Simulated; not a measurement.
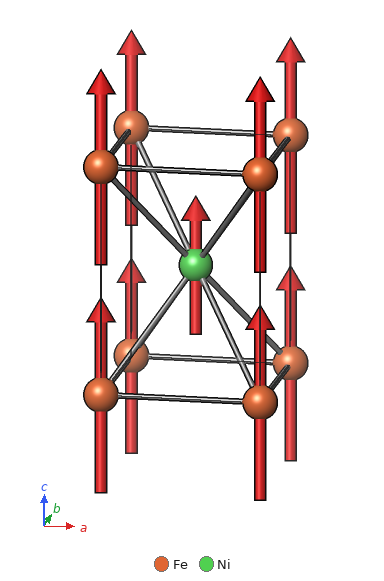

The figure gives a ball-and-stick picture of the atoms, viewed slightly off an axis. One simulation cell is framed, with atoms on its boundary repeated. Arrows are the site magnetic moments above 0.25 μB; longer means larger, and red and blue are up and down (without spin-orbit coupling the axis itself is arbitrary).

This is the state reached for FeNi. Setup: DFT PBEsol, scalar-relativistic, plane waves, PAW; 420 eV cutoff, an 18×18×14 sampling of the Brillouin zone, Gaussian smearing of 0.15 eV, collinear spins.

Question: Name the magnetic order and give the moments.

Answer: Ferromagnetic (within this cell). Site moments: 1 Fe +2.4 μB and 1 Ni +0.7 μB. The net spin moment of the whole cell is 3.0 μB.

The cell started as a structure as deposited in the Crystallography Open Database. The cell was then strained or its atoms displaced on purpose. A calculation with the program used it as input.

At this level of theory the run's own cell isn't at rest (compressed, at 15 GPa), so its distances can differ from those at equilibrium, the more so the softer the solid, and its magnetic state may change on relaxation.

Cost: the PBEsol single point behind this (2 atoms in its input) took 40 s of wall time on one thread of Arm Neoverse V2, with a peak memory of 0.6 GiB. The command was `dft run input.yaml --threads 1 --pin off --max-ram 2560MiB --backend cpu --events-out ev --progress --plain --runs-dir out`. The host was shared, so the time is rough. The program was a development build.
